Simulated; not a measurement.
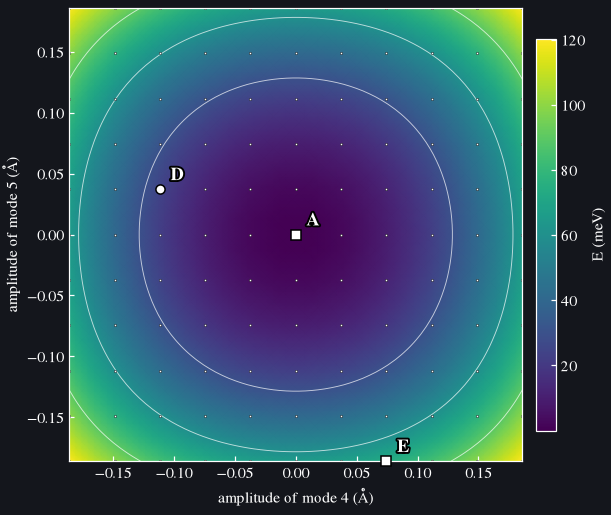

TiH (Fm-3m, No. 225; 2 atoms in the cell). The energy is mapped over two normal modes frozen in (zone-centre modes of the 2-atom cell of this scan). The first coordinate is: amplitude of mode 4 (959 cm⁻¹), largest displacement; the second: amplitude of mode 5 (959 cm⁻¹), largest displacement. Nothing is relaxed (the cell and all other modes fixed). The scan uses an 11 × 11 grid; 21 points were computed and 100 follow by symmetry. Points are written as (first, second). Energies are in meV per cell, from the lowest grid point. Computed with DFT LDA, scalar-relativistic, plane waves, PAW. Settings: cutoff 520 eV, k-mesh 18×18×18, gaussian smearing 0.15 eV, no spin polarisation.

Drawn: a smooth colour map with a few white contour lines, dots at the grid points, lettered points. Between grid points the surface is interpolated.

### Is A the lowest point of the computed grid?

Yes. A, at (0.000 Å, 0.000 Å), has the lowest energy of the grid.

### What kind of point is each of A, D: minimum, saddle, maximum or slope?

A: minimum; D: on a slope. (In these two coordinates alone; a stationary point may lie a little off the grid point.)

Run time: the run behind this (2 atoms in its input) took 3.6 min on one thread of AMD EPYC 9R45 (Zen 5). The command was `dft run input.yaml --threads 1 --pin off --max-ram 2048MiB --backend cpu --events-out ev --progress --plain --runs-dir out`. The host was shared with other jobs. The program was a development build.
